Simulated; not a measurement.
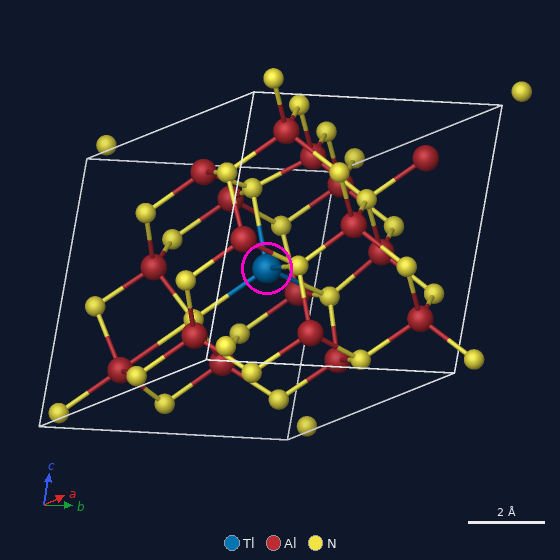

Shown here is a ball-and-stick view of the crystal, taken from a general direction. The lines enclose the supercell; boundary atoms appear with their images. The host is AlN, in a cell of 36 sites, and the cell carries a charge of -1. A ring marks the defect's site.

Identify the point defect.

Answer. Thallium on an aluminium site (a substitutional impurity). It is bonded to four N in a tetrahedral arrangement at about 2.3 to 2.4 Å.

The numbers come from DFT PBE, scalar-relativistic, plane waves, PAW, using 420 eV cutoff, a 2×2×2 k-point grid, Gaussian smearing of 0.01 eV, collinear spins.

Does the defect leave unpaired spin?

Answer. Yes, a net moment of 1.0 μB per cell in this solution.

The atoms were relaxed in the host's cell with the program, DFT PBE, scalar-relativistic, plane waves, PAW.

The PBE relaxation behind this (36 atoms in its input) took 97 s on 4 threads of Arm Neoverse V2, with a peak memory of 1.2 GiB. The machine was shared, so the time is rough. The program was a development build.
